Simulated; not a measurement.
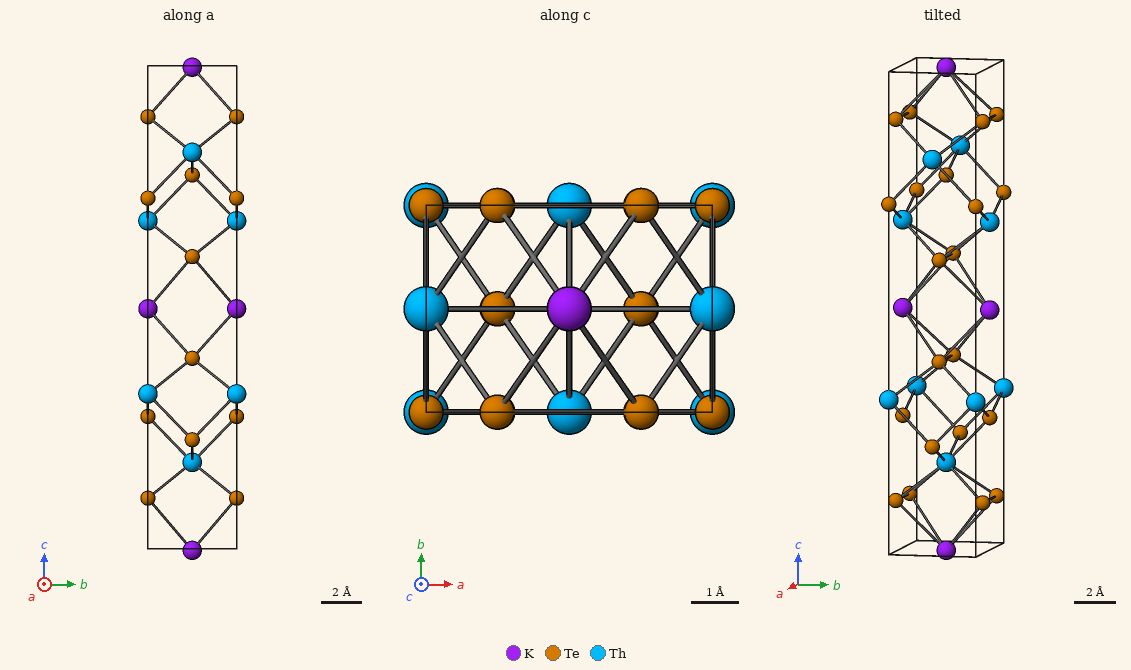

Crystal structure, ball-and-stick style, seen along the a axis, along the c axis and slightly off an axis. The conventional unit cell is outlined; an atom on or near a face, edge or corner is repeated at each equivalent position.

> Read off the composition.

KTh$_{2}$Te$_{6}$. The cell holds 2 K, 4 Th, 12 Te, counting shared atoms by their share.

> What are the crystal system and the lattice centring?

Base-centred orthorhombic.

> Identify the space group.

Amm2 (No. 38).

> How many neighbours does Th have, and of what kind?

Each Th has eight Te at about 3.2 to 3.3 Å.

> How do the bonded atoms link up through the crystal?

With all bonds counted the structure is a three-dimensional framework. Leaving out the bonds to K, what remains is ThTe3 layers parallel to (001).

It goes back to a structure listed in the Materials Project. The geometry comes from a coarse first relaxation with DFT PBE, scalar-relativistic, plane waves, PAW.

The PBE fixed-volume relaxation behind this (9 atoms in its input) took 32 s on 8 threads of Arm Neoverse V2. The command was `dft run input.yaml --threads 8 --pin off --max-ram 12288MiB --backend cpu --events-out ev --progress --plain --runs-dir out`. The host was shared with other jobs. The program was a development build.
